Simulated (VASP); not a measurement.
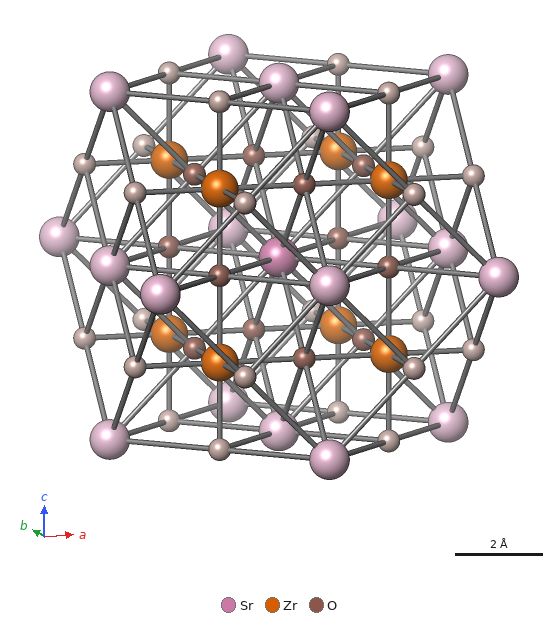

Fig. 1: The structure (ball-and-stick view of the cell of the calculation, seen slightly off an axis; neighbours outside the cell are drawn fainter).

**Born-charge calculation, with input and output: SrZrO3 (part 1 of 2)**

- system: SrZrO3 (Pm-3m, 5 atoms in the cell)
- method: Kohn-Sham DFT of a periodic cell, LDA, VASP PAW LDA potentials, recommended, no spin polarisation (VASP 6.6.1)

The structure derives from a Materials Project entry.

### INCAR
```
SYSTEM = SrZrO3
PREC     = Accurate       ! precision mode
ENCUT    = 350            ! plane-wave cutoff, eV
EDIFF    = 1E-8           ! SCF threshold, eV
ISMEAR   = 0              ! smearing method
SIGMA    = 0.02           ! smearing width, eV
LREAL    = .False.        ! projectors in reciprocal space
LASPH    = .True.         ! aspherical terms in the spheres
NELM     = 100            ! most SCF steps
ALGO     = Normal         ! electronic algorithm
ISIF     = 2              ! what is computed and relaxed
LWAVE    = .False.        ! write WAVECAR
LCHARG   = .False.        ! write CHGCAR
LEPSILON = .True.         ! dielectric tensor by DFPT
IBRION   = 8              ! ionic algorithm
NSW      = 1              ! ionic steps
```

### KPOINTS
```
regular mesh
0
Gamma
  6 6 6
  0 0 0
```

### POSCAR
```
SrZrO3
1.0
    4.0988500000      0.0000000000      0.0000000000
    0.0000000000      4.0988500000      0.0000000000
    0.0000000000      0.0000000000      4.0988500000
Sr Zr O
1 1 3
Direct
    0.5000000000      0.5000000000      0.5000000000
    0.0000000000      0.0000000000      0.0000000000
    0.0000000000      0.5000000000      0.0000000000
    0.0000000000      0.0000000000      0.5000000000
    0.5000000000      0.0000000000      0.0000000000
```

Hardware: 1 thread of Intel Xeon (Sapphire Rapids), 64 GiB of memory available, shared host.

Launch command:
```bash
cat potpaw_LDA.64/Sr_sv/POTCAR potpaw_LDA.64/Zr_sv/POTCAR potpaw_LDA.64/O/POTCAR > POTCAR
mpirun -np 1 vasp_std > vasp.out
```

### OSZICAR
```
N       E                     dE             d eps       ncg     rms          rms(c)
DAV:   1     0.247196330463E+03    0.24720E+03   -0.18414E+04   960   0.123E+03
DAV:   2    -0.378270309721E+02   -0.28502E+03   -0.28117E+03  1216   0.339E+02
DAV:   3    -0.518413068535E+02   -0.14014E+02   -0.13998E+02  1584   0.762E+01
DAV:   4    -0.521529672906E+02   -0.31166E+00   -0.31159E+00  1400   0.892E+00
DAV:   5    -0.521576335063E+02   -0.46662E-02   -0.46660E-02  1416   0.967E-01    0.339E+01
DAV:   6    -0.455456813861E+02    0.66120E+01   -0.39324E+01  1224   0.385E+01    0.191E+01
DAV:   7    -0.454323989211E+02    0.11328E+00   -0.26127E+00  1360   0.934E+00    0.106E+01
DAV:   8    -0.453635575967E+02    0.68841E-01   -0.28099E-01  1280   0.404E+00    0.652E-01
DAV:   9    -0.453590882601E+02    0.44693E-02   -0.60180E-02  1392   0.137E+00    0.471E-01
DAV:  10    -0.453589674271E+02    0.12083E-03   -0.93813E-03  1408   0.761E-01    0.146E-01
[... 293 further cycles ...]
RMM:  13    -0.372612061842E+00   -0.18080E-07   -0.19241E-06  4371   0.505E-04    0.490E-05
RMM:  14    -0.372612271383E+00   -0.20954E-06   -0.19413E-06  3939   0.407E-04    0.130E-05
RMM:  15    -0.372612222473E+00    0.48910E-07   -0.91053E-07  4387   0.292E-04    0.132E-05
RMM:  16    -0.372612303150E+00   -0.80677E-07   -0.80387E-07  4337   0.236E-04    0.178E-05
RMM:  17    -0.372612354619E+00   -0.51470E-07   -0.60416E-07  4315   0.197E-04    0.910E-06
RMM:  18    -0.372612377345E+00   -0.22726E-07   -0.38017E-07  4392   0.170E-04    0.145E-05
RMM:  19    -0.372612411633E+00   -0.34287E-07   -0.81277E-08  3984   0.160E-04    0.553E-06
RMM:  20    -0.372612392037E+00    0.19596E-07   -0.19373E-07  4100   0.146E-04    0.860E-06
RMM:  21    -0.372612394580E+00   -0.25429E-08   -0.18564E-07  3954   0.139E-04    0.515E-06
RMM:  22    -0.372612394929E+00   -0.34906E-09   -0.85011E-08  3533   0.135E-04    0.776E-06
 Linear response finished
```

### Parts of OUTCAR
```
SYSTEM = SrZrO3
   PREC = Accurate
   ENCUT = 350
   EDIFF = 1E-8
   ISMEAR = 0
   LREAL = .False.
   LASPH = .True.
   NELM = 100
   ISIF = 2
   LEPSILON = .True.
   IBRION = 8
   NSW = 1

 ion  position               nearest neighbor table
   1  0.500  0.500  0.500-   3 2.90   4 2.90   5 2.90   3 2.90   5 2.90   4 2.90   5 2.90   5 2.90
                             3 2.90   4 2.90   3 2.90   4 2.90   2 3.55   2 3.55   2 3.55   2 3.55
   2  0.000  0.000  0.000-   3 2.05   4 2.05   5 2.05   4 2.05   3 2.05   5 2.05   1 3.55   1 3.55
                             1 3.55   1 3.55   1 3.55   1 3.55   1 3.55   1 3.55
   3  0.000  0.500  0.000-   2 2.05   2 2.05   1 2.90   1 2.90   1 2.90   1 2.90
   4  0.000  0.000  0.500-   2 2.05   2 2.05   1 2.90   1 2.90   1 2.90   1 2.90
   5  0.500  0.000  0.000-   2 2.05   2 2.05   1 2.90   1 2.90   1 2.90   1 2.90

  LATTYP: Found a simple cubic cell.
 ALAT       =     4.0988500000

  Lattice vectors:

 A1 = (   4.0988500000,   0.0000000000,   0.0000000000)
 A2 = (   0.0000000000,   4.0988500000,   0.0000000000)
 A3 = (   0.0000000000,   0.0000000000,   4.0988500000)

Analysis of symmetry for initial positions (statically):
=====================================================================
 Subroutine PRICEL returns:
 Original cell was already a primitive cell.

 Routine SETGRP: Setting up the symmetry group for a
 simple cubic supercell.

 Subroutine GETGRP returns: Found 48 space group operations
 (whereof 48 operations were pure point group operations)
 out of a pool of 48 trial point group operations.

The static configuration has the point symmetry O_h .

Analysis of symmetry for dynamics (positions and initial velocities):
=====================================================================
 Subroutine PRICEL returns:
 Original cell was already a primitive cell.

 Routine SETGRP: Setting up the symmetry group for a
 simple cubic supercell.

 Subroutine GETGRP returns: Found 48 space group operations
 (whereof 48 operations were pure point group operations)
 out of a pool of 48 trial point group operations.

The dynamic configuration has the point symmetry O_h .

 Subroutine INISYM returns: Found 48 space group operations
 (whereof 48 operations are pure point group operations),
 and found     1 'primitive' translations

----------------------------------------------------------------------------------------

                                     Primitive cell

  volume of cell :      68.8630

  direct lattice vectors                    reciprocal lattice vectors
     4.098850000  0.000000000  0.000000000     0.243970870  0.000000000  0.000000000
     0.000000000  4.098850000  0.000000000     0.000000000  0.243970870  0.000000000
     0.000000000  0.000000000  4.098850000     0.000000000  0.000000000  0.243970870

  length of vectors
     4.098850000  4.098850000  4.098850000     0.243970870  0.243970870  0.243970870

  position of ions in fractional coordinates (direct lattice)
     0.500000000  0.500000000  0.500000000
     0.000000000  0.000000000  0.000000000
     0.000000000  0.500000000  0.000000000
     0.000000000  0.000000000  0.500000000
     0.500000000  0.000000000  0.000000000

  ion indices of the primitive-cell ions
   primitive index   ion index
                 1           1
                 2           2
                 3           3
                 4           4
                 5           5

----------------------------------------------------------------------------------------

 KPOINTS: regular mesh

Automatic generation of k-mesh.
 Grid dimensions read from file:
 generate k-points for:    6    6    6

 Generating k-lattice:

  Cartesian coordinates                     Fractional coordinates (reciprocal lattice)
     0.040661812  0.000000000  0.000000000     0.166666667  0.000000000  0.000000000
     0.000000000  0.040661812  0.000000000     0.000000000  0.166666667  0.000000000
     0.000000000  0.000000000  0.040661812     0.000000000  0.000000000  0.166666667

  Length of vectors
     0.040661812  0.040661812  0.040661812

  Shift w.r.t. Gamma in fractional coordinates (k-lattice)
     0.000000000  0.000000000  0.000000000

 Subroutine IBZKPT returns following result:
 ===========================================

 Found     20 irreducible k-points:

 Following reciprocal coordinates:
            Coordinates               Weight
  0.000000  0.000000  0.000000      1.000000
  0.166667  0.000000  0.000000      6.000000
  0.333333  0.000000  0.000000      6.000000
  0.500000  0.000000  0.000000      3.000000
  0.166667  0.166667  0.000000     12.000000
  0.333333  0.166667  0.000000     24.000000
  0.500000  0.166667  0.000000     12.000000
  0.333333  0.333333  0.000000     12.000000
  0.500000  0.333333  0.000000     12.000000
  0.500000  0.500000  0.000000      3.000000
  0.166667  0.166667  0.166667      8.000000
  0.333333  0.166667  0.166667     24.000000
  0.500000  0.166667  0.166667     12.000000
  0.333333  0.333333  0.166667     24.000000
  0.500000  0.333333  0.166667     24.000000
  0.500000  0.500000  0.166667      6.000000
  0.333333  0.333333  0.333333      8.000000
  0.500000  0.333333  0.333333     12.000000
  0.500000  0.500000  0.333333      6.000000
  0.500000  0.500000  0.500000      1.000000
   k-points           NKPTS =     20   k-points in BZ     NKDIM =     20   number of bands    NBANDS=     24
   number of dos      NEDOS =    301   number of ions     NIONS =      5
   total plane-waves  NPLWV =  21952
   dimension x,y,z NGX =    28 NGY =   28 NGZ =   28
   dimension x,y,z NGXF=    56 NGYF=   56 NGZF=   56
   ions per type =               1   1   3
   NGX,Y,Z   is equivalent  to a cutoff of  11.36, 11.36, 11.36 a.u.
   NGXF,Y,Z  is equivalent  to a cutoff of  22.71, 22.71, 22.71 a.u.
 SYSTEM =  SrZrO3
   PREC   = accura    normal or accurate (medium, high low for compatibility)
   ISTART =      0    job   : 0-new  1-cont  2-samecut
   ICHARG =      2    charge: 1-file 2-atom 10-const
   ISPIN  =      1    spin polarized calculation?
   LNONCOLLINEAR =      F non collinear calculations
   LSORBIT =      F    spin-orbit coupling
   LASPH  =      T    aspherical Exc in radial PAW
   ENCUT  =  350.0 eV  25.72 Ry    5.07 a.u.   6.25  6.25  6.25*2*pi/ulx,y,z
   NELM   =    100;   NELMIN=  2; NELMDL= -5     # of ELM steps
   EDIFF  = 0.1E-07   stopping-criterion for ELM
   LREAL  =      F    real-space projection
   EDIFFG = 0.1E-06   stopping-criterion for IOM
   NSW    =      1    number of steps for IOM
   IBRION =      8    ionic relax: 0-MD 1-quasi-New 2-CG
   NFREE  =      0    steps in history (QN), initial steepest desc. (CG)
   ISIF   =      2    stress and relaxation
   ISYM   =      2    0-nonsym 1-usesym 2-fastsym
   POTIM  = 0.5000    time-step for ionic-motion
   TEBEG  =    0.0;   TEEND  =   0.0 temperature during run
   PSTRESS=    0.0 pullay stress
   NELECT =      40.0000    total number of electrons
   NUPDOWN=      -1.0000    fix difference up-down
   EMIN   =  10.00;   EMAX   =-10.00  energy-range for DOS
   EFERMI =   0.00;   METHOD = LEGACY
   ISMEAR =     0;   SIGMA  =   0.02  broadening in eV -4-tet -1-fermi 0-gaus
   EFERMI_NEDOS =   21; number of points for ismear=-14 and -15
   IALGO  =     38    algorithm
   IMIX   =      4    mixing-type and parameters
     AMIX     =   0.40;   BMIX     =  1.00
     AMIX_MAG =   1.60;   BMIX_MAG =  1.00
  volume/ion in A,a.u.               =      13.77        92.94
  Fermi-wavevector in a.u.,A,eV,Ry     =   1.365944  2.581259 25.385780  1.865802
  Thomas-Fermi vector in A             =   2.492128
   LORBIT       =      0    0 simple, 1 ext, 2 COOP (PROOUT), +10 PAW based schemes
   GGA     = CA    functional components
   LHFCALC =     F    Hartree Fock is set to
   AEXX    =    0.0000 exact exchange contribution
   IVDW    =     0    specifies the selected vdW correction
   LEPSILON=     T    determine dielectric tensor
   LRPA    =     F    only Hartree local field effects (RPA)
 non-spin polarized calculation
 Gauss-broadening in eV      SIGMA  =   0.02
  energy-cutoff  :      350.00
  volume of cell :       68.86
 maximum number of plane-waves:      1064
 NGX is ok and might be reduce to    28
   NGX = 13   NGY = 13   NGZ = 13

--------------------------------------- Ionic step        1  -------------------------------------------

 number of electron      39.9999958 magnetization

 E-fermi :   3.7925     XC(G=0): -11.2585     alpha+bet :-13.4467

 val. band max:        3.6796949887   @ k =   0.5000   0.5000   0.3333
 cond. band min:       7.0161794822   @ k =   0.0000   0.0000   0.0000
 fundamental gap:      3.3364844935
 Fermi energy:         3.7925269302

 k-point     1 :       0.0000    0.0000    0.0000
  band No.  band energies     occupation
      1     -42.5853      2.00000
      2     -29.3288      2.00000
      3     -21.0205      2.00000
      4     -21.0205      2.00000
      5     -21.0205      2.00000
      6     -12.6807      2.00000
      7     -12.2761      2.00000
      8     -12.2761      2.00000
      9     -11.3877      2.00000
     10     -11.3877      2.00000
     11     -11.3877      2.00000
     12       1.9035      2.00000
     13       1.9035      2.00000
     14       1.9035      2.00000
     15       2.6359      2.00000
     16       2.6359      2.00000
     17       2.6359      2.00000
     18       3.4611      2.00000
     19       3.4611      2.00000
     20       3.4611      2.00000
     21       7.0162      0.00000
     22       7.0162      0.00000
     23       7.0162      0.00000
     24       8.3290      0.00000

 k-point     2 :       0.1667    0.0000    0.0000
  band No.  band energies     occupation
      1     -42.5841      2.00000
      2     -29.3265      2.00000
      3     -21.1083      2.00000
      4     -21.0179      2.00000
      5     -21.0179      2.00000
      6     -12.7604      2.00000
      7     -12.2687      2.00000
      8     -12.0552      2.00000
      9     -11.3834      2.00000
     10     -11.3834      2.00000
     11     -11.2093      2.00000
     12       1.5677      2.00000
     13       1.8249      2.00000
     14       1.8249      2.00000
     15       2.3692      2.00000
     16       2.3692      2.00000
     17       2.4354      2.00000
     18       2.6061      2.00000
     19       3.4039      2.00000
     20       3.4039      2.00000
     21       7.1205      0.00000
     22       7.6703      0.00000
     23       7.6703      0.00000
     24       8.8649      0.00000

 k-point     3 :       0.3333    0.0000    0.0000
  band No.  band energies     occupation
      1     -42.5815      2.00000
      2     -29.3217      2.00000
      3     -21.2740      2.00000
      4     -21.0128      2.00000
      5     -21.0128      2.00000
      6     -12.9836      2.00000
      7     -12.2565      2.00000
      8     -11.4182      2.00000
      9     -11.3749      2.00000
     10     -11.3749      2.00000
     11     -10.9394      2.00000
     12       0.4805      2.00000
     13       1.6441      2.00000
     14       1.6441      2.00000
     15       1.6739      2.00000
     16       1.9454      2.00000
     17       1.9454      2.00000
     18       2.0787      2.00000
     19       3.3494      2.00000
     20       3.3494      2.00000
     21       7.3611      0.00000
     22       8.9950      0.00000
     23       8.9950      0.00000
     24       9.6743      0.00000

 k-point     4 :       0.5000    0.0000    0.0000
  band No.  band energies     occupation
      1     -42.5802      2.00000
      2     -29.3193      2.00000
      3     -21.3519      2.00000
      4     -21.0101      2.00000
      5     -21.0101      2.00000
      6     -13.0840      2.00000
      7     -12.2466      2.00000
      8     -11.3706      2.00000
      9     -11.3706      2.00000
     10     -11.0563      2.00000
     11     -10.8280      2.00000
     12      -0.1900      2.00000
     13       1.4275      2.00000
     14       1.5448      2.00000
     15       1.5448      2.00000
     16       1.7854      2.00000
     17       1.7854      2.00000
     18       1.9281      2.00000
     19       3.3286      2.00000
     20       3.3286      2.00000
     21       7.5038      0.00000
     22       9.7842      0.00000
     23       9.7842      0.00000
     24      10.1268      0.00000

 k-point     5 :       0.1667    0.1667    0.0000
  band No.  band energies     occupation
      1     -42.5828      2.00000
      2     -29.3240      2.00000
      3     -21.1076      2.00000
      4     -21.1054      2.00000
      5     -21.0154      2.00000
      6     -12.7207      2.00000
      7     -12.1224      2.00000
      8     -12.1080      2.00000
      9     -11.3782      2.00000
     10     -11.2668      2.00000
     11     -11.1418      2.00000
     12       1.1909      2.00000
     13       1.6903      2.00000
     14       1.7372      2.00000
     15       1.8768      2.00000
     16       2.1445      2.00000
     17       2.5623      2.00000
     18       2.5936      2.00000
     19       2.8540      2.00000
     20       3.3219      2.00000
     21       7.7139      0.00000
     22       7.8048      0.00000
     23       8.0198      0.00000
     24       9.3540      0.00000

 [... the levels of 14 k-points are left out ...]

 k-point    20 :       0.5000    0.5000    0.5000
  band No.  band energies     occupation
      1     -42.5703      2.00000
      2     -29.2980      2.00000
      3     -21.3375      2.00000
      4     -21.3375      2.00000
      5     -21.3375      2.00000
      6     -11.5642      2.00000
      7     -11.5642      2.00000
      8     -11.5642      2.00000
      9     -11.0386      2.00000
     10     -11.0386      2.00000
     11     -11.0386      2.00000
     12      -0.3103      2.00000
     13      -0.3103      2.00000
     14       0.1092      2.00000
     15       0.1092      2.00000
     16       0.1092      2.00000
     17       0.1684      2.00000
     18       3.6772      2.00000
     19       3.6772      2.00000
     20       3.6772      2.00000
     21       9.8532      0.00000
     22       9.8532      0.00000
     23       9.8532      0.00000
     24      11.2694      0.00000

  FORCE on cell =-STRESS in cart. coord.  units (eV):
  Direction    XX          YY          ZZ          XY          YZ          ZX
  --------------------------------------------------------------------------------------
  -------------------------------------------------------------------------------------
  Total       -5.4142150     -5.4142150     -5.4142150      0.0000000     -0.0000000      0.0000000
  in kB     -125.9679338   -125.9679338   -125.9679338      0.0000000     -0.0000000      0.0000000
  external PRESSURE =    -125.9679338 kB  Pullay stress =       0.0000000 kB

 VOLUME and BASIS-vectors are now :
 -----------------------------------------------------------------------------
  energy-cutoff  :      350.00
  volume of cell :       68.86
      direct lattice vectors                 reciprocal lattice vectors
     4.098850000  0.000000000  0.000000000     0.243970870  0.000000000  0.000000000
     0.000000000  4.098850000  0.000000000     0.000000000  0.243970870  0.000000000
     0.000000000  0.000000000  4.098850000     0.000000000  0.000000000  0.243970870

 POSITION                                       TOTAL-FORCE (eV/Angst)
```

Time and hardware: the VASP run behind this (5 atoms in its input) took 9.1 min of wall time on one MPI rank of Intel Xeon Platinum 8488C (Sapphire Rapids). The machine was shared with other jobs, which can slow a run.
